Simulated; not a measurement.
## WS2: 9 runs along one coordinate

System: WS2 (6 atoms in the cell).
Method: DFT PBE+D3(BJ), scalar-relativistic, plane waves, PAW, no spin polarisation.

The 9 runs differ only in the geometry, by a shift of atoms along one path in a fixed cell. The shift s is measured from run 5: S3 moves along the Cartesian direction (−1.00, 0.00, 0.00), and W2 and S5 with it in fixed proportion. The structure derives from a Materials Project entry.

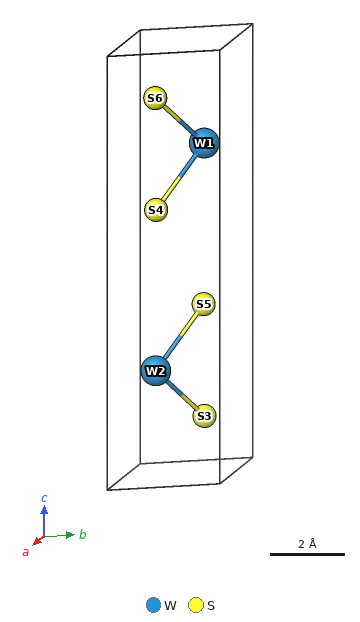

Figure 1. The structure of run 5 (ball-and-stick view of the cell of the calculation, seen slightly off an axis; atoms are numbered from 1 in the order of the input).

### Input of run 5
```yaml
crystal:
  lattice:
    - [3.1540686901, 0.0, 0.0]
    - [-1.5770343451, 2.7315036109, 0.0]
    - [0.0, 0.0, 12.1427509846]
  atoms:
    - { symbol: W, position: [0.3333054012, 0.6666666667, 0.7499331087] }
    - { symbol: W, position: [0.6642910715, 0.3333333333, 0.2500668913] }
    - { symbol: S, position: [0.3268955833, 0.6666666667, 0.1203774713] }
    - { symbol: S, position: [0.6534034315, 0.3333333333, 0.6202447091] }
    - { symbol: S, position: [0.3534773462, 0.6666666667, 0.3797552909] }
    - { symbol: S, position: [0.6800060616, 0.3333333333, 0.8796225287] }
basis:
  ecutwfc: 420
kpoints:
  mp_grid: { grid: [12, 12, 4] }
hamiltonian:
  xc: pbe
  dispersion: d3bj
scf:
  occupations: { method: gaussian, width: 0.05 }
output:
  forces: true
  stress: true
  eigenvalues: true
```

Command:
```bash
dft run input.yaml --threads 2 --pin off --max-ram 4096MiB --backend cpu --events-out ev --progress --plain --runs-dir out
```

Run 7 differs from it as follows:
```diff
-    - { symbol: W, position: [0.3333054012, 0.6666666667, 0.7499331087] }
-    - { symbol: W, position: [0.6642910715, 0.3333333333, 0.2500668913] }
-    - { symbol: S, position: [0.3268955833, 0.6666666667, 0.1203774713] }
-    - { symbol: S, position: [0.6534034315, 0.3333333333, 0.6202447091] }
-    - { symbol: S, position: [0.3534773462, 0.6666666667, 0.3797552909] }
-    - { symbol: S, position: [0.6800060616, 0.3333333333, 0.8796225287] }
+    - { symbol: W, position: [0.3333704339, 0.6666666667, 0.7499331087] }
+    - { symbol: W, position: [0.6690330934, 0.3333333333, 0.2500668913] }
+    - { symbol: S, position: [0.3131989887, 0.6666666667, 0.1203774713] }
+    - { symbol: S, position: [0.6532976347, 0.3333333333, 0.6202447091] }
+    - { symbol: S, position: [0.3398215876, 0.6666666667, 0.3797552909] }
+    - { symbol: S, position: [0.6798993664, 0.3333333333, 0.8796225287] }
```

### Results, with one run withheld

| run | shift s of S3 (Å) | free energy per atom, from the lowest run given (meV) | pressure (GPa) | gap on the mesh (eV) | force along the path (eV/Å) |
| --- | --- | --- | --- | --- | --- |
| 1 | −0.0864 | 37.43 | 0.88 | 0.84 | 4.123 |
| 2 | −0.0648 | 24.03 | 0.60 | 0.85 | 3.319 |
| 3 | −0.0432 | 13.55 | 0.39 | 0.85 | 2.501 |
| 4 | −0.0216 | 6.03 | 0.24 | 0.86 | 1.673 |
| 5 | 0.0000 | 1.51 | 0.14 | 0.87 | 0.838 |
| 6 | 0.0216 | 0.00 | 0.11 | 0.88 | 0.001 |
| 7 | 0.0432 | ? | ? | ? | ? |
| 8 | 0.0864 | 13.54 | 0.39 | 0.85 | −2.500 |
| 9 | 0.1080 | 24.01 | 0.60 | 0.85 | −3.318 |

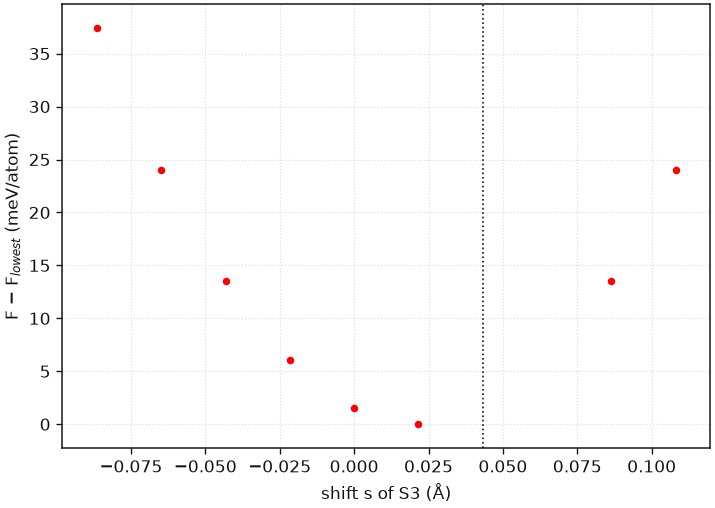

Figure 2. Free energy per atom of the runs given; the dotted line marks run 7.

What should run 7 give?

A cubic polynomial in the coordinate, fitted to the 8 runs given, misses them by at most 0.04 meV per atom. With x = s − 0.0000, it reads F = 1.5285 − 139.5 x + 3207.9 x² + 122.14 x³ (meV per atom). At run 7 it gives 1.50 meV per atom, and the run itself gives 1.51. The slope of the fit gives a force −dF/ds of −0.830 eV/Å along the path (summed over the atoms that move), and the printed forces give −0.837 eV/Å. The fit has its minimum at s = 0.0217 Å. The gap on the mesh lies between 0.84 eV (run 1) and 0.88 eV (run 6); run 7 has 0.87 eV. These are gaps of this functional on this mesh, which can miss the band edges; they aren't the measured gap.

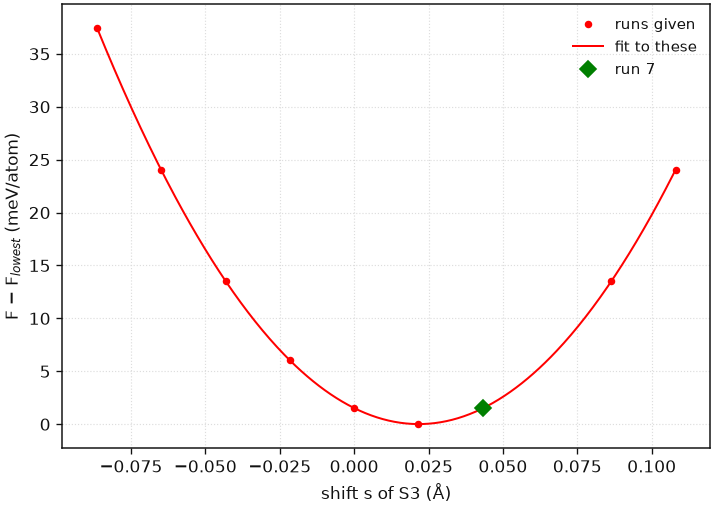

Figure 3. The fit and the withheld run.

### Output, shortened to warnings, some set-up lines, iterations and results (run 7)
```
Basis set: ecut = 420 eV, 2033 PW (Γ), exchange–correlation on 48×48×180 points (8 copies of the dense FFT grid, shifted against one another)
Symmetry: 1 space group operations
k-points: 292 of 576 (time reversal used)
Initial density: superposition of atomic densities (neutral atoms: chi_scale 0, normalization atom), corrected by the library's trained network
[...]
SCF iter   1: F=—  HF=-24385.265091 eV  |F-HF|=—  |Δ(HF+E_count)|=         —  Δρ=5.14e-3  dr2=1.03e-2  ethr=1.77e-3  ⟨swp⟩=6.3  Hψ=43792  notcnv=0
SCF iter   2: F=—  HF=-24385.270570 eV  |F-HF|=—  |Δ(HF+E_count)|=   5.48e-3  Δρ=2.85e-3  dr2=2.48e-3  ethr=1.98e-5  ⟨swp⟩=2.0  Hψ=14991  notcnv=0  defer=21
SCF iter   3: F=—  HF=-24385.274952 eV  |F-HF|=—  |Δ(HF+E_count)|=   4.38e-3  Δρ=7.48e-4  dr2=3.82e-4  ethr=4.78e-6  ⟨swp⟩=2.0  Hψ=13060  notcnv=0  defer=21
SCF iter   4: F=—  HF=-24385.275167 eV  |F-HF|=—  |Δ(HF+E_count)|=   2.15e-4  Δρ=9.90e-5  dr2=1.98e-5  ethr=7.34e-7  ⟨swp⟩=2.0  Hψ=13020  notcnv=0  defer=21
SCF iter   5: F=—  HF=-24385.275222 eV  |F-HF|=—  |Δ(HF+E_count)|=   5.52e-5  Δρ=3.40e-5  dr2=1.38e-6  ethr=3.80e-8  ⟨swp⟩=2.0  Hψ=12827  notcnv=0  defer=21
SCF iter   6: F=—  HF=-24385.275223 eV  |F-HF|=—  |Δ(HF+E_count)|=   7.81e-7  Δρ=9.63e-6  dr2=1.22e-7  ethr=2.65e-9  ⟨swp⟩=2.0  Hψ=13762  notcnv=0  defer=21
SCF iter   7: F=-24385.275223 eV  HF=-24385.275223 eV  |F-HF|=2.51e-8  |Δ(HF+E_count)|=   8.44e-8  Δρ=2.78e-6  dr2=3.38e-8  ethr=1.92e-10  ⟨swp⟩=9.0  Hψ=38986  notcnv=0
SCF 1 converged in 7 iterations: F = -24385.275223 eV  dr2 = 3.38e-8
SCF converged after 7 iterations
Free energy (F): -24385.275223 eV
Harris-Foulkes:  -24385.275223 eV  (|F-HF|=2.51e-8)
Internal energy: -24385.275223 eV  (E = F + TS)
E sigma→0 (E₀):  -24385.275223 eV
Fermi energy:    12.507487 eV
--- Per-component energies (eV) ---
  E_band       = -357.438775
  E_kinetic    = 1334.742784
  E_local      = -3361.709305  (includes V_loc(G=0)·N_el)
  E_nonlocal   = 114.853015
  E_hartree    = 1328.168280
  E_xc         = -925.263762
  E_vxc        = -831.383258  (∫ρ·V_xc dr)
  E_paw        = -19526.348828  (= ΣΔE_a)
  E_vpaw       = -270.279172  (= ΣTr[D̂ρ^β])
  E_aug_tail   = -0.000120  (compensation charges beyond the density's cutoff)
  E_ewald      = -3347.106244
  E_disp       = -2.611043  (pairwise vdW)
  E_smearing   = -0.000000  (= −TS)
  E_closure    = 0.000000  (closes the sum)
  Σ components = -24385.275223   (vs F -24385.275223, Δ=0.00e0)
--- Forces (eV/Å), atoms counted from 1 ---
  atom   1  W     -0.00932552     0.02854493     0.00136893
  atom   2  W     -0.61902909    -0.03303338     0.05851371
  atom   3  S      0.73961366     0.03739948    -0.06260925
  atom   4  S      0.43100101    -0.01497264    -0.02124556
  atom   5  S     -0.11702169    -0.00306994     0.00228014
  atom   6  S     -0.42523830    -0.01486848     0.02169630
  max |Σ_I F_I| component: 4.28e-6 eV/Å
--- Stress (GPa, compression-positive) ---
        0.089491       0.320225      -3.907773
        0.320225       0.086805      -0.092307
       -3.907773      -0.092307       0.256365
  P = ⅓ Tr σ = 0.1442 GPa (1.442 kbar)
```

Notes: Spin–orbit coupling is left out, which matters for W.

Run times: 9 timed runs behind this (PBE+D3(BJ) single point; inputs of 6 atoms) took 7.2 to 14 s of wall time each (median 12 s), on 2 threads of AMD EPYC 9R45 (Zen 5). The hosts were shared, so the times are rough. The program was a development build.
